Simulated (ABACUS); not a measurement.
Hf: geometry relaxation (part 2 of 2)

Hf (1 atom in the cell); Kohn-Sham DFT of a periodic cell, PBE, SPMS ONCV 1.0 PBE, no spin polarisation (ABACUS 3.10.1); cutoff 816.34 eV, 8×8×8 k-mesh, fermi-dirac of 0.05 eV. The structure derives from an entry of the Crystallography Open Database.

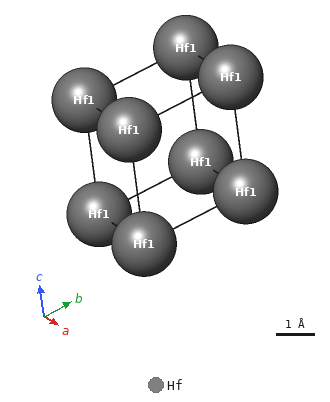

*The geometry at step 2 of the log (spheres-only view of the cell of the calculation, seen slightly off an axis; atoms are numbered from 1 in the order of the input).*

What the program printed, continued
```
------------------------------------------------------------------------------------------

----------------------------------------------------------------
 TOTAL-STRESS (KBAR)
----------------------------------------------------------------
       -52.7779850699         0.0000000000         0.0000000000
         0.0000000000       -52.7779850699         0.0000000000
         0.0000000000         0.0000000000       -52.7779850699
----------------------------------------------------------------
 TOTAL-PRESSURE: -52.777985 KBAR

 Largest gradient in force is 0.000000 eV/A.
 Threshold is 0.020000 eV/A.

 Largest gradient in stress is 52.777985 kbar.
 Threshold is 0.200000 kbar.

 Relaxation is not converged yet!
DIRECT COORDINATES
    atom                   x                   y                   z     mag                  vx                  vy                  vz
taud_Hf1            0.0000000000        0.0000000000        0.0000000000  0.0000        0.0000000000        0.0000000000        0.0000000000

                          Volume (Bohr^3) = 140.995577
                             Volume (A^3) = 20.893364

 Lattice vectors: (Cartesian coordinate: in unit of a_0)
            +0.480628           +0.480628           +0.480628
            -0.480628           +0.480628           +0.480628
            -0.480628           -0.480628           +0.480628
 Reciprocal vectors: (Cartesian coordinate: in unit of 2 pi/a_0)
            +1.040306           -0.000000           +1.040306
            -1.040306           +1.040306           -0.000000
            +0.000000           -1.040306           +1.040306

 -------------------------------------------
 STEP OF RELAXATION : 2
 -------------------------------------------

[... set-up of the moved cell ...]

 PW ALGORITHM --------------- ION=   2  ELEC=   1--------------------------------
 Notice: Threshold on eigenvalues was too large.
 hsover_error=0.120000 > DRHO=0.000787
 Origin diag ethr = 0.010000
 New diag ethr = 0.000007

 Density error is 0.000421254693
                          Error Threshold = 0.000006556302
----------------------------------------------------------
     Energy           Rydberg                 eV
----------------------------------------------------------
 E_KohnSham     -112.9482196462      -1536.7393661434
 E_Harris       -112.8494681290      -1535.3957828242
 E_Fermi        1.1160406206         15.1845116395
----------------------------------------------------------

[... 3 further cycles ...]
 PW ALGORITHM --------------- ION=   2  ELEC=   5--------------------------------

 Density error is 0.000000002279
                          Error Threshold = 0.000000000198
----------------------------------------------------------
     Energy           Rydberg                 eV
----------------------------------------------------------
 E_KohnSham     -112.9482660945      -1536.7399981060
 E_KS(sigma->0) -112.9477180735      -1536.7325418976
 E_Harris       -112.9480064605      -1536.7364656033
 E_band         -9.3494433651        -127.2057028934
 E_one_elec     -19.7068124768       -268.1249391018
 E_Hartree      14.4511713819        196.6182735684
 E_xc           -27.7767235430       -377.9217119560
 E_Ewald        -79.9148054146       -1087.2967081998
 E_entropy(-TS) -0.0010960420        -0.0149124168
 E_descf        0.0000000000         0.0000000000
 E_exx          0.0000000000         0.0000000000
 E_Fermi        1.1181888752         15.2137401432
----------------------------------------------------------

 charge density convergence is achieved
 final etot is -1536.73999810600 eV
 EFERMI = 15.21374014319 eV

 STATE ENERGY(eV) AND OCCUPATIONS    NSPIN == 1
[... levels at 8 further k points ...]

------------------------------------------------------------------------------------------
 TOTAL-FORCE (eV/Angstrom)
------------------------------------------------------------------------------------------
                       Hf1         0.0000000000         0.0000000000         0.0000000000
------------------------------------------------------------------------------------------

----------------------------------------------------------------
 TOTAL-STRESS (KBAR)
----------------------------------------------------------------
        75.9650950846         0.0000000000        -0.0000000000
        -0.0000000000        75.9650950846        -0.0000000000
        -0.0000000000        -0.0000000000        75.9650950846
----------------------------------------------------------------
 TOTAL-PRESSURE: 75.965095 KBAR

 Largest gradient in force is 0.000000 eV/A.
 Threshold is 0.020000 eV/A.

 Largest gradient in stress is 75.965095 kbar.
 Threshold is 0.200000 kbar.

 Relaxation is not converged yet!
DIRECT COORDINATES
    atom                   x                   y                   z     mag                  vx                  vy                  vz
taud_Hf1            0.0000000000        0.0000000000        0.0000000000  0.0000        0.0000000000        0.0000000000        0.0000000000

                          Volume (Bohr^3) = 150.439177
                             Volume (A^3) = 22.292759

 Lattice vectors: (Cartesian coordinate: in unit of a_0)
            +0.491127           +0.491127           +0.491127
            -0.491127           +0.491127           +0.491127
            -0.491127           -0.491127           +0.491127
 Reciprocal vectors: (Cartesian coordinate: in unit of 2 pi/a_0)
            +1.018066           -0.000000           +1.018066
            -1.018066           +1.018066           -0.000000
            +0.000000           -1.018066           +1.018066

 -------------------------------------------
 STEP OF RELAXATION : 3
 -------------------------------------------

[... set-up of the moved cell ...]

 PW ALGORITHM --------------- ION=   3  ELEC=   1--------------------------------
 Notice: Threshold on eigenvalues was too large.
 hsover_error=0.120000 > DRHO=0.001255
 Origin diag ethr = 0.010000
 New diag ethr = 0.000010

 Density error is 0.000974634204
                          Error Threshold = 0.000010461808
----------------------------------------------------------
     Energy           Rydberg                 eV
----------------------------------------------------------
 E_KohnSham     -112.9504703644      -1536.7699887359
 E_Harris       -113.1034995623      -1538.8520577872
 E_Fermi        1.0430141814         14.1909359617
----------------------------------------------------------

[... 3 further cycles ...]
 PW ALGORITHM --------------- ION=   3  ELEC=   5--------------------------------

 Density error is 0.000000007095
                          Error Threshold = 0.000000000517
----------------------------------------------------------
     Energy           Rydberg                 eV
----------------------------------------------------------
 E_KohnSham     -112.9505678352      -1536.7713148943
 E_KS(sigma->0) -112.9500112465      -1536.7637421170
 E_Harris       -112.9510426086      -1536.7777745171
 E_band         -10.3812079683       -141.2435804915
 E_one_elec     -22.1377836254       -301.1999983970
 E_Hartree      15.1081047444        205.5563105041
 E_xc           -27.7134121554       -377.0603163363
 E_Ewald        -78.2063636214       -1064.0521651106
 E_entropy(-TS) -0.0011131773        -0.0151455546
 E_descf        0.0000000000         0.0000000000
 E_exx          0.0000000000         0.0000000000
 E_Fermi        1.0394389818         14.1422928756
----------------------------------------------------------

 charge density convergence is achieved
 final etot is -1536.77131489432 eV
 EFERMI = 14.14229287556 eV

 STATE ENERGY(eV) AND OCCUPATIONS    NSPIN == 1
[... levels at 8 further k points ...]

------------------------------------------------------------------------------------------
 TOTAL-FORCE (eV/Angstrom)
------------------------------------------------------------------------------------------
                       Hf1         0.0000000000         0.0000000000         0.0000000000
------------------------------------------------------------------------------------------

----------------------------------------------------------------
 TOTAL-STRESS (KBAR)
----------------------------------------------------------------
        -1.0117315095         0.0000000000        -0.0000000000
        -0.0000000000        -1.0117315095        -0.0000000000
        -0.0000000000        -0.0000000000        -1.0117315095
----------------------------------------------------------------
 TOTAL-PRESSURE: -1.011732 KBAR

 Largest gradient in force is 0.000000 eV/A.
 Threshold is 0.020000 eV/A.

 Largest gradient in stress is 1.011732 kbar.
 Threshold is 0.200000 kbar.

 Relaxation is not converged yet!
DIRECT COORDINATES
    atom                   x                   y                   z     mag                  vx                  vy                  vz
taud_Hf1            0.0000000000        0.0000000000        0.0000000000  0.0000        0.0000000000        0.0000000000        0.0000000000

                          Volume (Bohr^3) = 150.304031
                             Volume (A^3) = 22.272733

 Lattice vectors: (Cartesian coordinate: in unit of a_0)
            +0.490980           +0.490980           +0.490980
            -0.490980           +0.490980           +0.490980
            -0.490980           -0.490980           +0.490980
 Reciprocal vectors: (Cartesian coordinate: in unit of 2 pi/a_0)
            +1.018371           -0.000000           +1.018371
            -1.018371           +1.018371           -0.000000
            +0.000000           -1.018371           +1.018371

 -------------------------------------------
 STEP OF RELAXATION : 4
 -------------------------------------------

[... set-up of the moved cell ...]

 PW ALGORITHM --------------- ION=   4  ELEC=   1--------------------------------
 Notice: Threshold on eigenvalues was too large.
 hsover_error=0.120000 > DRHO=0.000125
 Origin diag ethr = 0.010000
 New diag ethr = 0.000001

 Density error is 0.000125154777
                          Error Threshold = 0.000001041214
----------------------------------------------------------
     Energy           Rydberg                 eV
----------------------------------------------------------
 E_KohnSham     -112.9505579304      -1536.7711801321
 E_Harris       -112.8970983016      -1536.0438245681
 E_Fermi        1.0392174626         14.1392789527
----------------------------------------------------------

[... 2 further cycles ...]
 PW ALGORITHM --------------- ION=   4  ELEC=   4--------------------------------

 Density error is 0.000000006605
                          Error Threshold = 0.000000001284
----------------------------------------------------------
     Energy           Rydberg                 eV
----------------------------------------------------------
 E_KohnSham     -112.9505680977      -1536.7713184653
 E_KS(sigma->0) -112.9500118767      -1536.7637506906
 E_Harris       -112.9509642761      -1536.7767087490
 E_band         -10.3672826374       -141.0541166445
 E_one_elec     -22.1043475384       -300.7450770948
 E_Hartree      15.0989632483        205.4319340695
 E_xc           -27.7142749690       -377.0720555174
 E_Ewald        -78.2297963966       -1064.3709843732
 E_entropy(-TS) -0.0011124420        -0.0151355493
 E_descf        0.0000000000         0.0000000000
 E_exx          0.0000000000         0.0000000000
 E_Fermi        1.0404847954         14.1565218994
----------------------------------------------------------

 charge density convergence is achieved
 final etot is -1536.77131846526 eV
 EFERMI = 14.15652189944 eV

 STATE ENERGY(eV) AND OCCUPATIONS    NSPIN == 1
 1/8 kpoint (Cartesian) = 0.00000 0.00000 0.00000 (1253 pws)
       1     -47.373349       0.003906
       2     -15.614362       0.003906
       3     -15.614362       0.003906
       4     -15.614362       0.003906
       5       7.119717       0.003906
       6      15.707272       0.000000
       7      15.707272       0.000000
       8      15.707272       0.000000
       9      18.505281       0.000000
      10      18.505281       0.000000

 2/8 kpoint (Cartesian) = 0.00000 0.12730 0.12730 (1250 pws)
       1     -47.363262       0.046875
       2     -15.743955       0.046875
       3     -15.654964       0.046875
       4     -15.614904       0.046875
       5       7.686107       0.046875
       6      15.327045       0.000000
       7      15.502186       0.000000
       8      16.277542       0.000000
       9      18.025810       0.000000
      10      18.511008       0.000000

 3/8 kpoint (Cartesian) = 0.00000 0.25459 0.25459 (1260 pws)
       1     -47.338837       0.046875
       2     -16.045180       0.046875
       3     -15.751484       0.046875
       4     -15.616263       0.046875
       5       9.120441       0.046875
       6      14.552363       0.000017
       7      14.728848       0.000001
       8      17.903722       0.000000
       9      17.999126       0.000000
      10      18.659853       0.000000

 4/8 kpoint (Cartesian) = 0.00000 0.38189 0.38189 (1252 pws)
       1     -47.314313       0.046875
       2     -16.331647       0.046875
       3     -15.845959       0.046875
       4     -15.617694       0.046875
       5      10.453548       0.046875
       6      13.911596       0.046528
       7      14.597028       0.000007
       8      18.383853       0.000000
       9      19.057290       0.000000
      10      20.244104       0.000000

 5/8 kpoint (Cartesian) = 0.00000 0.50919 0.50919 (1248 pws)
       1     -47.304124       0.023438
       2     -16.446411       0.023438
       3     -15.884516       0.023438
       4     -15.618308       0.023438
       5      10.785566       0.023438
       6      13.673783       0.023436
       7      15.242640       0.000000
       8      18.335472       0.000000
       9      19.346292       0.000000
      10      21.834527       0.000000

 6/8 kpoint (Cartesian) = -0.12730 0.12730 0.25459 (1251 pws)
       1     -47.346002       0.093750
       2     -15.950708       0.093750
       3     -15.702689       0.093750
       4     -15.645176       0.093750
       5       8.710228       0.093750
       6      14.838150       0.000000
       7      14.852911       0.000000
       8      17.453910       0.000000
       9      17.615723       0.000000
      10      18.825404       0.000000

[... levels at 2 further k points ...]

------------------------------------------------------------------------------------------
 TOTAL-FORCE (eV/Angstrom)
------------------------------------------------------------------------------------------
                       Hf1         0.0000000000         0.0000000000         0.0000000000
------------------------------------------------------------------------------------------

----------------------------------------------------------------
 TOTAL-STRESS (KBAR)
----------------------------------------------------------------
         0.0064161344        -0.0000000000         0.0000000000
         0.0000000000         0.0064161344         0.0000000000
         0.0000000000         0.0000000000         0.0064161344
----------------------------------------------------------------
 TOTAL-PRESSURE: 0.006416 KBAR

 Largest gradient in force is 0.000000 eV/A.
 Threshold is 0.020000 eV/A.

 Largest gradient in stress is 0.006416 kbar.
 Threshold is 0.200000 kbar.

 Relaxation is converged!

 --------------------------------------------
 !FINAL_ETOT_IS -1536.7713184652616292 eV
 --------------------------------------------
```

Trajectory as extended XYZ (Å, eV, eV/Å), 4 frames, from step=0 to step=3
```
1
Lattice="1.8050 1.8050 1.8050 -1.8050 1.8050 1.8050 -1.8050 -1.8050 1.8050" Properties=species:S:1:pos:R:3:forces:R:3 step=0 energy=-1536.74990 pressure_GPa=-5.28
Hf    0.0000    0.0000    0.0000    0.0000   0.0000   0.0000
1
Lattice="1.7351 1.7351 1.7351 -1.7351 1.7351 1.7351 -1.7351 -1.7351 1.7351" Properties=species:S:1:pos:R:3:forces:R:3 step=1 energy=-1536.74000 pressure_GPa=7.60
Hf    0.0000    0.0000    0.0000    0.0000   0.0000   0.0000
1
Lattice="1.7730 1.7730 1.7730 -1.7730 1.7730 1.7730 -1.7730 -1.7730 1.7730" Properties=species:S:1:pos:R:3:forces:R:3 step=2 energy=-1536.77131 pressure_GPa=-0.10
Hf    0.0000    0.0000    0.0000    0.0000   0.0000   0.0000
1
Lattice="1.7724 1.7724 1.7724 -1.7724 1.7724 1.7724 -1.7724 -1.7724 1.7724" Properties=species:S:1:pos:R:3:forces:R:3 step=3 energy=-1536.77132 pressure_GPa=0.00
Hf    0.0000    0.0000    0.0000    0.0000   0.0000   0.0000
```

The run was set up as follows.

Input
```
INPUT_PARAMETERS
suffix              Hf
calculation         cell-relax
basis_type          pw
pseudo_dir          ./
latname             bcc
symmetry            1
dft_functional      pbe
ecutwfc             60
pseudo_rcut         10
nspin               1
nbands              10
ks_solver           dav
smearing_method     fd
smearing_sigma      0.00367493
scf_thr             1e-08
scf_nmax            100
mixing_type         broyden
mixing_beta         0.7
cal_force           1
cal_stress          1
relax_nmax          60
force_thr_ev        0.02
relax_method        cg
out_stru            1
stress_thr          0.2
kpar                4
```

File STRU
```
ATOMIC_SPECIES
Hf 178.4900 72_Hf_12_2.3_3.0_pbe_n_v1.0.upf

LATTICE_CONSTANT
6.8219113099

ATOMIC_POSITIONS
Direct

Hf
0.0
1
0.0000000000 0.0000000000 0.0000000000 1 1 1
```

File KPT
```
K_POINTS
0
Gamma
8 8 8 0 0 0
```

Command:
```bash
OMP_NUM_THREADS=1 mpirun -np 4 abacus > log
```

Summary

```tsv
quantity	value
outcome	converged
space group (tolerance 0.01 Å)	Im-3m (229)
electrons treated	12
free energy	−1536.7713 eV
Fermi energy	14.157 eV
gap on the k-point mesh	none (metallic)
pressure	0.00 GPa
final volume	22.27 Å³
largest force (length of the vector) at the end	under 0.001 eV/Å
final cell	a = 3.070 Å, b = 3.070 Å, c = 3.070 Å, α = 70.53°, β = 109.47°, γ = 70.53°
hardware	4 threads of Intel Xeon (Granite Rapids), 16 GiB of memory available, shared host
```

Remarks

Spin–orbit coupling is left out, which matters for Hf.
